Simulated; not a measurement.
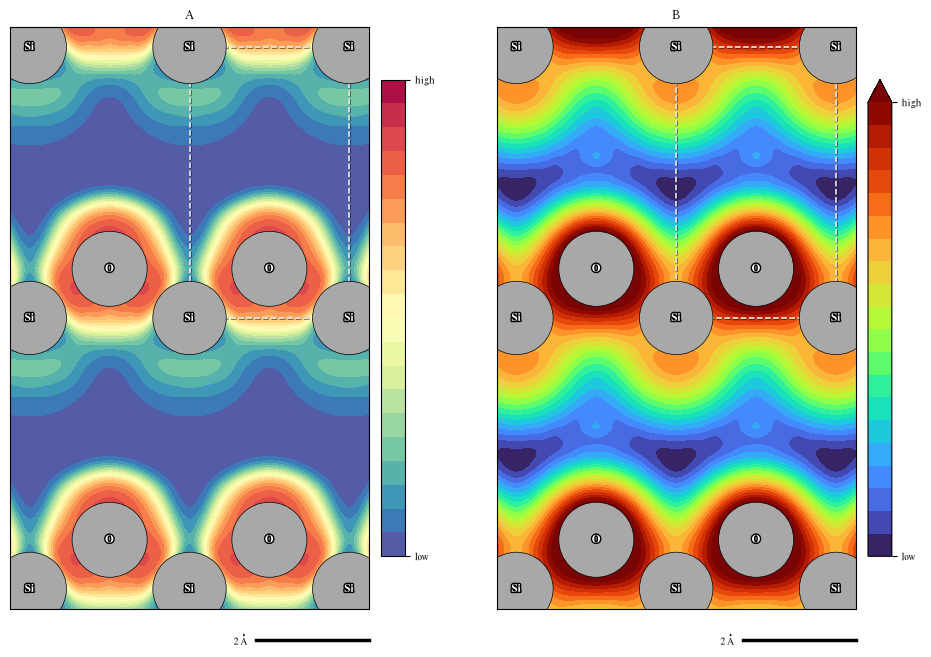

CuSiO3: 2 fields on the (100) plane of the conventional cell, with unlabelled colour scales. Grey discs cover the atomic cores.

Space group Pmma; a cell that goes back to a database of computed crystals (as listed there, or changed since), not necessarily the ambient phase; spin-polarised.

These are results of an electronic-structure code, DFT PBEsol, scalar-relativistic, plane waves, PAW, not measurements.

Match the panels to the quantities (electron localisation function and valence pseudo-density).

Answer. Panel A: electron localisation function. Panel B: valence pseudo-density.

Time and hardware: the PBEsol cell relaxation behind this took 5.7 min (wall time) on 2 threads of Intel Xeon 6975P-C (Granite Rapids). Shared host; development build.
